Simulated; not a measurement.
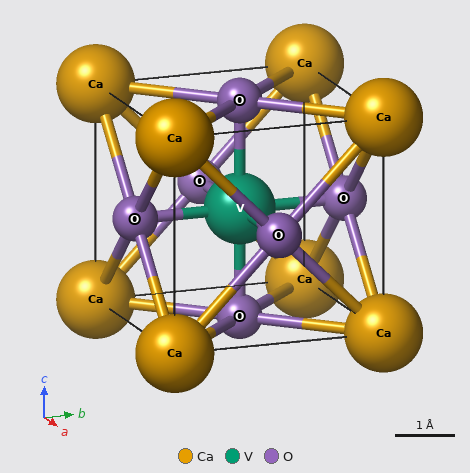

A ball-and-stick rendering, viewed slightly off an axis. The lines enclose the conventional unit cell; boundary atoms appear with their images.

The box has a = 3.830 Å, b = 3.830 Å, c = 3.830 Å, α = 90.00°, β = 90.00°, γ = 90.00°.

### Which compound is drawn?

CaVO$_{3}$. The cell holds 1 Ca, 1 V, 3 O, counting shared atoms by their share.

### What is the Hermann-Mauguin symbol of the space group?

Pm-3m (No. 221), with Ca on 1a, V on 1b and O on 3c.

### Structure type?

Cubic perovskite.

### How is V coordinated?

Six O in an octahedral arrangement at about 1.9 Å.

### How do the bonded atoms link up through the crystal?

The bonds build a three-dimensional framework.

The initial geometry was a structure listed in the Materials Project. Earlier steps of the study may have refined or changed the cell and positions. It went into a calculation with the program.

The PBE+U single point behind this (10 atoms in its input) needed 4.6 min of wall time on one thread of Arm Neoverse V1, with a peak memory of 1.1 GiB. The host was shared, and the program was a development build.
